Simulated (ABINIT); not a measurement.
Single-point calculation, with input and output: In₂SbAs

In₂SbAs (R3m, 4 atoms in the cell), computed with Kohn-Sham DFT of a periodic cell, LDA, JTH PAW LDA v2.0 sp, no spin polarisation (ABINIT 10.8.3).

The structure derives from a Materials Project entry.

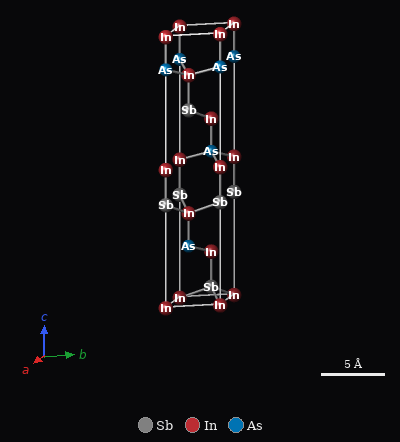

Fig. 1: The structure as given in the input (ball-and-stick view of the cell 3 times as large as that of the calculation, set on its symmetry axes, seen slightly off an axis). An atom can appear more than once, as a periodic image.

## Key numbers

```json
{"quantity": "outcome", "value": "converged"}
{"quantity": "space group (tolerance 0.01 Å)", "value": "R3m (160)"}
{"quantity": "electrons treated", "value": "16"}
{"quantity": "free energy", "value": "−450.3766 eV"}
{"quantity": "Fermi energy", "value": "−5.251 eV"}
{"quantity": "gap on the k-point mesh", "value": "none (metallic)"}
{"quantity": "pressure", "value": "−2.95 GPa"}
{"quantity": "largest force (length of the vector)", "value": "0.044 eV/Å"}
{"quantity": "hardware", "value": "1 thread of Intel Xeon (Granite Rapids), 32 GiB of memory available, shared host"}
{"quantity": "wall time", "value": "45 s"}
{"quantity": "peak memory", "value": "0.32 GiB"}
```

## Input file
```
# Pseudopotentials
pp_dirpath "./"
pseudos "Sb.LDA_PW-JTH_sp.xml, In.LDA_PW-JTH_sp.xml, As.LDA_PW-JTH_sp.xml"

# Structure
acell 14.8376367278 14.8376367278 14.8376367277
rprim
     0.2890866563     0.1669042588     0.9426409038
    -0.2890866563     0.1669042588     0.9426409038
     0.0000000000    -0.3338085177     0.9426409038
ntypat 3
znucl 51 49 33
natom 4
typat 1 2 2 3
xred
     0.6246910000     0.6246910000     0.6246910000
     0.4951330000     0.4951330000     0.4951330000
     0.0049110000     0.0049110000     0.0049110000
     0.1252650000     0.1252650000     0.1252650000

# Plane-wave basis
ecut 20.0
pawecutdg 40.0

# k points
kptopt 1
ngkpt 5 5 5
nshiftk 1
shiftk 0.0 0.0 0.0

# Exchange and correlation
ixc 7

# Bands and occupations
nband 12
occopt 3
tsmear 0.05 eV

# SCF cycle
nstep 100
tolvrs 1.0e-9

# Output
iomode 3
prtwf 0
prtden 0
prteig 0
prtebands 0
enunit 1
```

Launch command:
```bash
abinit run.abi > log 2>&1
```

## Log
```
.Version 10.8.3 of ABINIT
 Symmetries : space group R3 m (#160); Bravais hR (rhombohedral)
================================================================================
 Values of the parameters that define the memory need of the present run
     intxc =       0    ionmov =       0      iscf =      17    lmnmax =      13
     lnmax =       5     mgfft =      60  mpssoang =       3    mqgrid =    3001
     natom =       4  nloc_mem =       2    nspden =       1   nspinor =       1
    nsppol =       1      nsym =       6    n1xccc =       1    ntypat =       3
    occopt =       3   xclevel =       1
       mpw =        3829          nfft =      216000          nkpt =          19
 PAW method is used; the additional fine FFT grid is defined by:
   mgfftf=        90    nfftf =    729000
================================================================================
================================================================================

--------------------------------------------------------------------------------
------------- Echo of variables that govern the present computation ------------
--------------------------------------------------------------------------------
 -outvars: echo values of preprocessed input variables --------
            acell      1.4837636728E+01  1.4837636728E+01  1.4837636728E+01 Bohr
              amu      1.21753000E+02  1.14820000E+02  7.49215900E+01
             ecut      2.00000000E+01 Hartree
           enunit           1
              ixc           7
         kptrlatt        5    0    0      0    5    0      0    0    5
          kptrlen      4.28936279E+01
            natom           4
            nband          12
            ngfft          60      60      60
          ngfftdg          90      90      90
             nkpt          19
            nstep         100
             nsym           6
           ntypat           3
           occopt           3
        pawecutdg      4.00000000E+01 Hartree
           prtden           0
        prtebands           0
           prteig           0
            prtwf           0
            rprim      2.8908665630E-01  1.6690425880E-01  9.4264090380E-01
                      -2.8908665630E-01  1.6690425880E-01  9.4264090380E-01
                       0.0000000000E+00 -3.3380851770E-01  9.4264090380E-01
          spgroup         160
           tolvrs      1.00000000E-09
           tsmear      1.83746611E-03 Hartree
            typat      1  2  2  3
           useylm           1
           xangst     -1.0419529996E-16 -4.7945637224E-10  1.3870708710E+01
                      -7.6270031045E-17 -3.8001920082E-10  1.0993988413E+01
                       5.9821355921E-19 -3.7692374003E-12  1.0904439231E-01
                      -7.7002086267E-17 -9.6142061353E-11  2.7813980457E+00
            xcart     -1.9690058053E-16 -9.0604123285E-10  2.6211840635E+01
                      -1.4412947029E-16 -7.1813221213E-10  2.0775627132E+01
                       1.1304597917E-18 -7.1228263901E-12  2.0606403703E-01
                      -1.4551285417E-16 -1.8168216514E-10  5.2560805536E+00
             xred      6.2469100000E-01  6.2469100000E-01  6.2469100000E-01
                       4.9513300000E-01  4.9513300000E-01  4.9513300000E-01
                       4.9110000000E-03  4.9110000000E-03  4.9110000000E-03
                       1.2526500000E-01  1.2526500000E-01  1.2526500000E-01
            znucl       51.00000   49.00000   33.00000

================================================================================

 chkinp: Checking input parameters for consistency.

================================================================================
== DATASET  1 ==================================================================

--- !DatasetInfo
iteration_state: {dtset: 1, }
dimensions: {natom: 4, nkpt: 19, mband: 12, nsppol: 1, nspinor: 1, nspden: 1, mpw: 3829, }
cutoff_energies: {ecut:  20.0, pawecutdg:  40.0, }
electrons: {nelect:   1.60000000E+01, charge:   0.00000000E+00, occopt:   3.00000000E+00, tsmear:   1.83746611E-03, }
meta: {optdriver: 0, ionmov: 0, optcell: 0, iscf: 17, paral_kgb: 0, }
...

 Exchange-correlation functional for the present dataset will be:
  LDA: Perdew-Wang 92 LSD fit to Ceperley-Alder data - ixc=7
  J.P.Perdew and Y.Wang, PRB 45, 13244 (1992)

 Real(R)+Recip(G) space primitive vectors, cartesian coordinates (Bohr,Bohr^-1):
 R(1)=  4.2893628  2.4764648 13.9865633  G(1)=  0.1165674  0.0673002  0.0238324
 R(2)= -4.2893628  2.4764648 13.9865633  G(2)= -0.1165674  0.0673002  0.0238324
 R(3)=  0.0000000 -4.9529295 13.9865633  G(3)=  0.0000000 -0.1346005  0.0238324
 Unit cell volume ucvol=  8.9142990E+02 bohr^3
 Angles (23,13,12)=  3.36065667E+01  3.36065667E+01  3.36065667E+01 degrees

 Coarse grid specifications (used for wave-functions):

 getcut: wavevector=  0.0000  0.0000  0.0000  ngfft=  60  60  60
         ecut(hartree)=     20.000   => boxcut(ratio)=   2.00866

 Fine grid specifications (used for densities):

 getcut: wavevector=  0.0000  0.0000  0.0000  ngfft=  90  90  90
         ecut(hartree)=     40.000   => boxcut(ratio)=   2.13105

--- Pseudopotential description ------------------------------------------------
- pspini: atom type   1  psp file is ./Sb.LDA_PW-JTH_sp.xml
 Pseudopotential format is: paw10
 basis_size (lnmax)=  4 (lmn_size=  8), orbitals=   0   0   1   1
 Spheres core radius: rc_sph= 2.30676011
 Shapefunction is SIN type: shapef(r)=[sin(pi*r/rshp)/(pi*r/rshp)]**2
 Radius for shape functions =  2.10122246
 Compensation charge density is not taken into account in XC energy/potential

- pspini: atom type   2  psp file is ./In.LDA_PW-JTH_sp.xml
 Pseudopotential format is: paw10
 basis_size (lnmax)=  5 (lmn_size= 13), orbitals=   0   0   1   1   2
 Spheres core radius: rc_sph= 2.90115454
 Shapefunction is SIN type: shapef(r)=[sin(pi*r/rshp)/(pi*r/rshp)]**2
 Radius for shape functions =  2.20905649
 Compensation charge density is not taken into account in XC energy/potential

- pspini: atom type   3  psp file is ./As.LDA_PW-JTH_sp.xml
 Pseudopotential format is: paw10
 basis_size (lnmax)=  4 (lmn_size=  8), orbitals=   0   0   1   1
 Spheres core radius: rc_sph= 2.10391912
 Shapefunction is BESSEL type: shapef(r,l)=aa(1,l)*jl(q(1,l)*r)+aa(2,l)*jl(q(2,l)*r)
 Radius for shape functions =  1.80731519
 Compensation charge density is not taken into account in XC energy/potential

   4.41424880E+03                                ecore*ucvol(ha*bohr**3)
--------------------------------------------------------------------------------

================================================================================

--- !BeginCycle
iteration_state: {dtset: 1, }
solver: {iscf: 17, nstep: 100, nline: 4, wfoptalg: 10, }
tolerances: {tolvrs: 1.00E-09, }
...

     iter   Etot(hartree)      deltaE(h)  residm     nres2
 ETOT  1  -16.482410771897    -1.648E+01 1.147E-01 8.250E+00
 ETOT  2  -16.552500681644    -7.009E-02 1.936E-02 1.048E+00
 ETOT  3  -16.551065012989     1.436E-03 5.419E-03 8.596E-02
 ETOT  4  -16.551023761300     4.125E-05 1.559E-03 7.834E-03
 ETOT  5  -16.551033574284    -9.813E-06 2.991E-03 1.146E-03
 ETOT  6  -16.551033650210    -7.593E-08 3.581E-04 2.164E-04
 ETOT  7  -16.551033934339    -2.841E-07 6.810E-04 1.433E-05
 ETOT  8  -16.551033929542     4.797E-09 1.051E-04 2.362E-06
 ETOT  9  -16.551033928419     1.123E-09 2.884E-04 1.117E-06
 ETOT 10  -16.551033926239     2.180E-09 6.615E-05 1.478E-07
 ETOT 11  -16.551033925927     3.124E-10 1.234E-04 8.415E-08
 ETOT 12  -16.551033925783     1.444E-10 6.542E-05 2.259E-09
 ETOT 13  -16.551033925792    -9.855E-12 5.132E-05 3.442E-10

 At SCF step   13       nres2   =  3.44E-10 < tolvrs=  1.00E-09 =>converged.

 Cartesian components of stress tensor (hartree/bohr^3)
  sigma(1 1)=  9.94861805E-05  sigma(3 2)=  1.23674218E-13
  sigma(2 2)=  9.94861806E-05  sigma(3 1)=  0.00000000E+00
  sigma(3 3)=  1.02263638E-04  sigma(2 1)=  0.00000000E+00

--- !ResultsGS
iteration_state: {dtset: 1, }
comment   : Summary of ground state results
lattice_vectors:
- [  4.2893628,   2.4764648,  13.9865633, ]
- [ -4.2893628,   2.4764648,  13.9865633, ]
- [  0.0000000,  -4.9529295,  13.9865633, ]
lattice_lengths: [  14.83764,   14.83764,   14.83764, ]
lattice_angles: [ 33.607,  33.607,  33.607, ] # degrees, (23, 13, 12)
lattice_volume:   8.9142990E+02
convergence: {deltae: -9.855E-12, res2:  3.442E-10, residm:  5.132E-05, diffor: null, }
etotal    :  -1.65510339E+01
entropy   :   0.00000000E+00
fermie    :  -1.92976029E-01
cartesian_stress_tensor: # hartree/bohr^3
- [  9.94861805E-05,   0.00000000E+00,   0.00000000E+00, ]
- [  0.00000000E+00,   9.94861806E-05,   1.23674218E-13, ]
- [  0.00000000E+00,   1.23674218E-13,   1.02263638E-04, ]
pressure_GPa:  -2.9542E+00
xred      :
- [  6.2469E-01,   6.2469E-01,   6.2469E-01, Sb]
- [  4.9513E-01,   4.9513E-01,   4.9513E-01, In]
- [  4.9110E-03,   4.9110E-03,   4.9110E-03, In]
- [  1.2526E-01,   1.2527E-01,   1.2527E-01, As]
cartesian_forces: # hartree/bohr
- [ -1.94175270E-20,   1.51672928E-15,  -1.19540225E-04, ]
- [ -1.45553412E-19,  -6.59055942E-15,   5.19415314E-04, ]
- [  1.37030440E-19,   1.08624270E-14,  -8.56098880E-04, ]
- [  2.79404993E-20,  -5.78859682E-15,   4.56223791E-04, ]
force_length_stats: {min:   1.19540225E-04, max:   8.56098880E-04, mean:   4.87819552E-04, }
...

 Integrated electronic density in atomic spheres:
 ------------------------------------------------
 Atom  Sphere_radius  Integrated_density
    1        2.30676          2.36701583
    2        2.90115          2.08680045
    3        2.90115          2.21294824
    4        2.10392          2.66275310

================================================================================

 ----iterations are completed or convergence reached----

 Mean square residual over all n,k,spin=   71.725E-08; max=  51.324E-06
 reduced coordinates (array xred) for    4 atoms
       0.624691000000      0.624691000000      0.624691000000
       0.495133000000      0.495133000000      0.495133000000
       0.004911000000      0.004911000000      0.004911000000
       0.125265000000      0.125265000000      0.125265000000
 rms dE/dt=  7.7406E-03; max dE/dt=  1.1948E-02; dE/dt below (all hartree)
    1       0.001646040365      0.001646040365      0.001646040365
    2      -0.007290751719     -0.007290751719     -0.007290751719
    3       0.011947964612      0.011947964612      0.011947964612
    4      -0.006406919491     -0.006406919491     -0.006406919491

 cartesian coordinates (angstrom) at end:
    1     -0.00000000000000    -0.00000000047946    13.87070871021323
    2     -0.00000000000000    -0.00000000038002    10.99398841317388
    3      0.00000000000000    -0.00000000000377     0.10904439230893
    4     -0.00000000000000    -0.00000000009614     2.78139804572958

 cartesian forces (hartree/bohr) at end:
    1     -0.00000000000000     0.00000000000000    -0.00011954022499
    2     -0.00000000000000    -0.00000000000001     0.00051941531364
    3      0.00000000000000     0.00000000000001    -0.00085609887987
    4      0.00000000000000    -0.00000000000001     0.00045622379122
 frms,max,avg= 3.1952146E-04 8.5609888E-04   0.000E+00  0.000E+00  1.853E-06 h/b

 cartesian forces (eV/Angstrom) at end:
    1     -0.00000000000000     0.00000000000008    -0.00614700551954
    2     -0.00000000000000    -0.00000000000034     0.02670940932437
    3      0.00000000000000     0.00000000000056    -0.04402237439708
    4      0.00000000000000    -0.00000000000030     0.02345997059226
 frms,max,avg= 1.6430454E-02 4.4022374E-02   0.000E+00  0.000E+00  9.528E-05 e/A
 length scales= 14.837636727800 14.837636727800 14.837636727700 bohr
              =  7.851739214682  7.851739214682  7.851739214629 angstroms
 Fermi (or HOMO) energy (eV) =  -5.25115   Average Vxc (eV)=  -8.81134
 Eigenvalues (   eV  ) for nkpt=  19  k points:
 kpt#   1, nband= 12, wtk=  0.00800, kpt=  0.0000  0.0000  0.0000 (reduced coord)
 -16.51618  -14.97643  -10.79157   -6.40179   -6.40003   -6.40003   -5.41559   -5.22180
  -5.22180   -4.59112   -1.99304   -1.95105
 prteigrs : prtvol=0 or 1, do not print more k-points.

--- !EnergyTerms
iteration_state     : {dtset: 1, }
comment             : Components of total free energy in Hartree
kinetic             :  5.29366912912085E+00
hartree             :  1.70700273048800E+00
xc                  : -1.78995508417415E+01
Ewald energy        : -1.48263905476436E+01
psp_core            :  4.95187428032835E+00
local_psp           : -2.80474636338188E+00
PAW spherical_terms :  7.02727760515840E+00
internal            : -1.65508640076714E+01
'-kT*entropy'       : -1.69653426495330E-04
total_energy        : -1.65510336610979E+01
total_energy_eV     : -4.50376569722368E+02
...

--- !EnergyTermsDC
iteration_state     : {dtset: 1, }
comment             : '"Double-counting" decomposition of free energy'
band_energy         : -5.81206459134750E+00
Ewald energy        : -1.48263905476436E+01
psp_core            :  4.95187428032835E+00
xc_dc               : -1.18457925182925E+01
PAW spherical_terms :  1.09815091045893E+01
internal            : -1.65508642723660E+01
'-kT*entropy'       : -1.69653426495330E-04
total_energy_dc     : -1.65510339257925E+01
total_energy_dc_eV  : -4.50376576925074E+02
...

--- !EnergyTermsWithPAWCore
iteration_state     : {dtset: 1, }
comment             : 'Components of total free energy, including PAW core contributions'
Total energy        : -2.04872367478453E+04
Total energy DC     : -2.04872367481100E+04
Total energy (eV)   : -5.57486112258473E+05
Total energy DC (eV): -5.57486112265676E+05
...

 Cartesian components of stress tensor (hartree/bohr^3)
  sigma(1 1)=  9.94861805E-05  sigma(3 2)=  1.23674218E-13
  sigma(2 2)=  9.94861806E-05  sigma(3 1)=  0.00000000E+00
  sigma(3 3)=  1.02263638E-04  sigma(2 1)=  0.00000000E+00

-Cartesian components of stress tensor (GPa)         [Pressure= -2.9542E+00 GPa]
- sigma(1 1)=  2.92698448E+00  sigma(3 2)=  3.63862111E-09
- sigma(2 2)=  2.92698449E+00  sigma(3 1)=  0.00000000E+00
- sigma(3 3)=  3.00870012E+00  sigma(2 1)=  0.00000000E+00

== END DATASET(S) ==============================================================
================================================================================

 -outvars: echo values of variables after computation  --------
            acell      1.4837636728E+01  1.4837636728E+01  1.4837636728E+01 Bohr
           etotal     -1.6551033926E+01
            fcart     -1.9417526957E-20  1.5167292822E-15 -1.1954022499E-04
                      -1.4555341204E-19 -6.5905594203E-15  5.1941531364E-04
                       1.3703043965E-19  1.0862426960E-14 -8.5609887987E-04
                       2.7940499347E-20 -5.7885968216E-15  4.5622379122E-04
            rprim      2.8908665630E-01  1.6690425880E-01  9.4264090380E-01
                      -2.8908665630E-01  1.6690425880E-01  9.4264090380E-01
                       0.0000000000E+00 -3.3380851770E-01  9.4264090380E-01
           strten      9.9486180472E-05  9.9486180564E-05  1.0226363844E-04
                       1.2367421785E-13  0.0000000000E+00  0.0000000000E+00
           xangst     -1.0419529996E-16 -4.7945637224E-10  1.3870708710E+01
                      -7.6270031045E-17 -3.8001920082E-10  1.0993988413E+01
                       5.9821355921E-19 -3.7692374003E-12  1.0904439231E-01
                      -7.7002086267E-17 -9.6142061353E-11  2.7813980457E+00
             xred      6.2469100000E-01  6.2469100000E-01  6.2469100000E-01
                       4.9513300000E-01  4.9513300000E-01  4.9513300000E-01
                       4.9110000000E-03  4.9110000000E-03  4.9110000000E-03
                       1.2526500000E-01  1.2526500000E-01  1.2526500000E-01
 Calculation completed.
```
